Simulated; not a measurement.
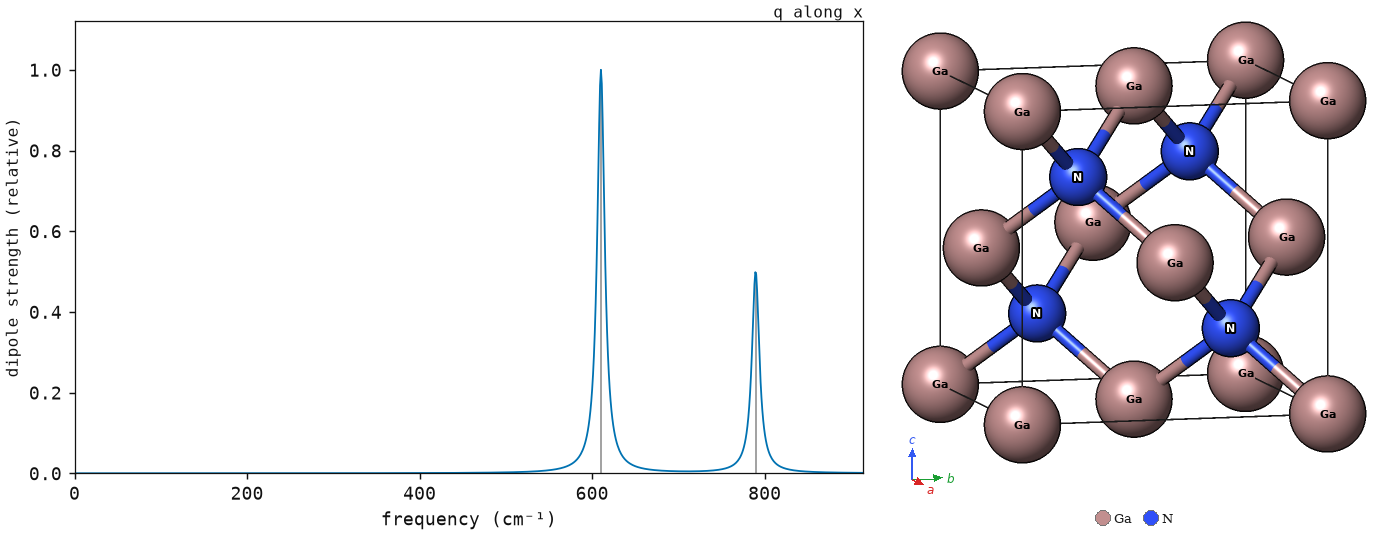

Method: optical phonons of an insulator on the approach to the zone centre along x, y and z with the field of polar modes, imaginary frequencies are negative; plane waves with PAW datasets. Level: PBE, no spin polarisation.

- wave cutoff: 420 eV
- k mesh: 10×10×10
- occupations: fixed
- pressure: 25 GPa

Structure:
```yaml
crystal:
  lattice:
    - [0.00000, 2.19003, 2.19003]
    - [2.19003, 0.00000, 2.19003]
    - [2.19003, 2.19003, 0.00000]
  atoms:
    - { symbol: Ga, position: [0.00000, 0.00000, 0.00000] }
    - { symbol: N, position: [0.75000, 0.75000, 0.75000] }
```

**Figure.** Polar optical modes, transverse and longitudinal, approaching the zone centre along x for GaN, space group F-43m (No. 216). Lines are broadened by Lorentzians of 10 cm⁻¹ full width; the spectrum is scaled to its strongest line. The conventional cell is drawn beside the plot.

The transverse (TO, twofold) lines lie at 610.2 and the longitudinal (LO) ones at 789.5 cm⁻¹, the same along x, y and z by the cubic symmetry.

Limits of the calculation: response not fully shown to be converged on the k mesh.

Input file:
```
crystal:
  lattice:
    - [0.0, 2.1900270209, 2.1900270209]
    - [2.1900270209, 0.0, 2.1900270209]
    - [2.1900270209, 2.1900270209, 0.0]
  atoms:
    - { symbol: Ga, position: [0.0, 0.0, 0.0] }
    - { symbol: "N", position: [0.75, 0.75, 0.75] }
basis:
  ecutwfc: 420
kpoints:
  mp_grid: { grid: [10, 10, 10] }
hamiltonian:
  xc: pbe
scf:
  occupations: { method: fixed }
output:
  eigenvalues: true
phonons:
  method: dfpt
  dielectric: true
  rigid_motions: translations
  eigenvectors: true
```

Launched with:
```bash
dft run input.yaml --threads 1 --pin off --max-ram 3072MiB --backend cpu --events-out ev --progress --plain --runs-dir out
```

Run time: the PBE phonon run behind this took 1.9 min of wall time on one thread of Intel Xeon at 2.5 GHz (Skylake/Cascade Lake), with a peak memory of 0.56 GiB. The host was shared, so the time is rough. The program was a development build.
